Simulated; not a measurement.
System: PbO, space group P4/nmm (No. 129).

The given structure:
```cif
data_structure
_symmetry_space_group_name_H-M 'P 1'
_symmetry_Int_Tables_number 1
_cell_length_a 3.9900
_cell_length_b 3.9900
_cell_length_c 5.0100
_cell_angle_alpha 90.000
_cell_angle_beta 90.000
_cell_angle_gamma 90.000
_cell_volume 79.76
loop_
_atom_site_label
_atom_site_type_symbol
_atom_site_fract_x
_atom_site_fract_y
_atom_site_fract_z
_atom_site_occupancy
Pb1 Pb 0.00000 0.50000 0.24000 1
Pb2 Pb 0.50000 0.00000 0.76000 1
O1 O 0.00000 0.00000 0.00000 1
O2 O 0.50000 0.50000 0.00000 1
```

Method: volume and cell lengths of one structure relaxed by several density functionals; plane waves with PAW datasets, Γ-centred k mesh. All runs: no spin polarisation.

```csv
setting,value
occupations,Gaussian
smearing width,0.02 eV
```

The space group named is that of the starting cell.

Describe the result: the volume by functional. The cases: PBE; LDA; PBE+D3(BJ).

LDA gives 19.05 Å³/atom, PBE+D3(BJ) 20.32 Å³/atom and PBE 23.03 Å³/atom.

```tsv
functional	volume (Å³/atom)	gap on the k mesh (eV)
PBE	23.03	1.805
LDA	19.05	1.055
PBE+D3(BJ)	20.32	1.266
```

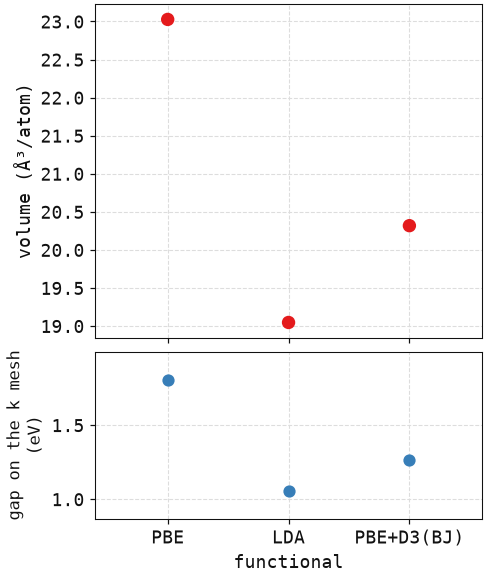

Wall times with 4 atoms in the input, where recorded: LDA cell relaxation, 47 s; PBE+D3(BJ) cell relaxation, 53 s; PBE cell relaxation, 1.8 min. They ran on one thread of Arm Neoverse V2. This isn't a like-for-like benchmark. The hosts were shared with other jobs. The program was a development build.
